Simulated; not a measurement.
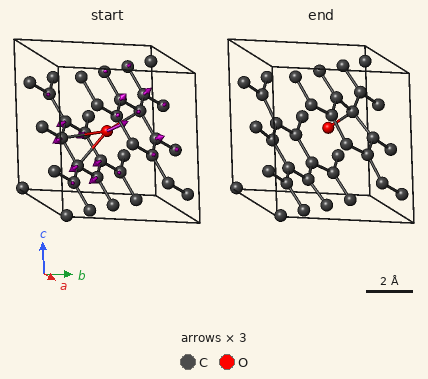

The structure of a defect cell of composition C32O before (left) and after (right) a relaxation, at one scale. The purple arrows give the displacements, magnified 3 times.

The picture is a ball-and-stick view of the cell of the calculation (origin shifted), seen from a free direction.

Case: O interstitial, charge +0, atoms relaxed.

The calculation used an electronic-structure code, DFT PBE+D3(BJ), scalar-relativistic, plane waves, PAW.

Input file:
```yaml
crystal:
  lattice:
    - [5.6709571555, 0.0, -3.4026574436]
    - [-2.867743478, -4.9298468454, -3.3594911955]
    - [-2.867743478, 4.9298468454, -3.3594911955]
  atoms:
    - { symbol: C, position: [0.4166287368, 0.0416286019, 0.5416286019] }
    - { symbol: C, position: [0.6666287368, 0.7916286019, 0.5416286019] }
    - { symbol: C, position: [0.9166287368, 0.5416286019, 0.5416286019] }
    - { symbol: C, position: [0.4166287368, 0.2916286019, 0.2916286019] }
    - { symbol: C, position: [0.1666287368, 0.2916286019, 0.5416286019] }
    - { symbol: C, position: [0.6666287368, 0.0416286019, 0.2916286019] }
    - { symbol: C, position: [0.9166287368, 0.7916286019, 0.2916286019] }
    - { symbol: C, position: [0.4166287368, 0.5416286019, 0.0416286019] }
    - { symbol: C, position: [0.1666287368, 0.5416286019, 0.2916286019] }
    - { symbol: C, position: [0.6666287368, 0.2916286019, 0.0416286019] }
    - { symbol: C, position: [0.9166287368, 0.0416286019, 0.0416286019] }
    - { symbol: C, position: [0.4166287368, 0.7916286019, 0.7916286019] }
    - { symbol: C, position: [0.1666287368, 0.7916286019, 0.0416286019] }
    - { symbol: C, position: [0.6666287368, 0.5416286019, 0.7916286019] }
    - { symbol: C, position: [0.9166287368, 0.2916286019, 0.7916286019] }
    - { symbol: C, position: [0.1666287368, 0.0416286019, 0.7916286019] }
    - { symbol: C, position: [0.5833712632, 0.9583713981, 0.4583713981] }
    - { symbol: C, position: [0.8333712632, 0.7083713981, 0.4583713981] }
    - { symbol: C, position: [0.0833712632, 0.4583713981, 0.4583713981] }
    - { symbol: C, position: [0.5833712632, 0.2083713981, 0.2083713981] }
    - { symbol: C, position: [0.3333712632, 0.2083713981, 0.4583713981] }
    - { symbol: C, position: [0.8333712632, 0.9583713981, 0.2083713981] }
    - { symbol: C, position: [0.0833712632, 0.7083713981, 0.2083713981] }
    - { symbol: C, position: [0.5833712632, 0.4583713981, 0.9583713981] }
    - { symbol: C, position: [0.3333712632, 0.4583713981, 0.2083713981] }
    - { symbol: C, position: [0.8333712632, 0.2083713981, 0.9583713981] }
    - { symbol: C, position: [0.0833712632, 0.9583713981, 0.9583713981] }
    - { symbol: C, position: [0.5833712632, 0.7083713981, 0.7083713981] }
    - { symbol: C, position: [0.3333712632, 0.7083713981, 0.9583713981] }
    - { symbol: C, position: [0.8333712632, 0.4583713981, 0.7083713981] }
    - { symbol: C, position: [0.0833712632, 0.2083713981, 0.7083713981] }
    - { symbol: C, position: [0.3333712632, 0.9583713981, 0.7083713981] }
    - { symbol: O, position: [0.9148767997, 0.7655615374, 0.7839110392] }
basis:
  ecutwfc: 420
  xc_grid: 2
kpoints:
  mp_grid: { grid: [2, 2, 2], shift: [0.5, 0.5, 0.5] }
hamiltonian:
  xc: pbe
  dispersion: d3bj
scf:
  occupations: { method: gaussian, width: 0.02 }
output:
  forces: true
  stress: false
  eigenvalues: true
  write_density: true
  write_potential: true
  elf: true
  volumetric_format: npy
relax:
  adjacent_minimum: "off"
  f_tol: 0.02
  max_steps: 60
```

Run as
```bash
dft run input.yaml --threads 4 --pin off --max-ram 10240MiB --backend cpu --events-out ev --progress --plain --runs-dir out
```

Question: What changed between the two?

Answer: The largest move is that of O33, 0.35 Å roughly along [1 2 1]. By element the largest moves are O 0.35 Å, C 0.17 Å. The lattice vectors keep their values. Among the contacts that change: C30–O33 2.037 → 2.521 Å, C3–O33 2.063 → 2.517 Å, C27–O33 1.812 → 1.398 Å, C11–C27 1.423 → 1.484 Å. Bond angles that change, for instance: C13–C27–O33 86.1° → 98.9°, C16–C27–O33 91.0° → 98.9°, C11–C27–O33 92.8° → 99.1°. Over 7 accepted moves (8 points after the start) the energy falls by 2.181 eV per cell of the calculation. Largest force component: 6.3 eV/Å at the start, 0.013 eV/Å at the end. 1 step only repeated the SCF at the same geometry. Cost: 23 s on 4 threads of Intel(R) Xeon(R) 6975P-C (Granite Rapids), with other jobs on the host, peak memory 0.86 GiB.

Limits of the set-up: the periodic images lie only 6.6 Å apart, so the values are limited by the cell's size.
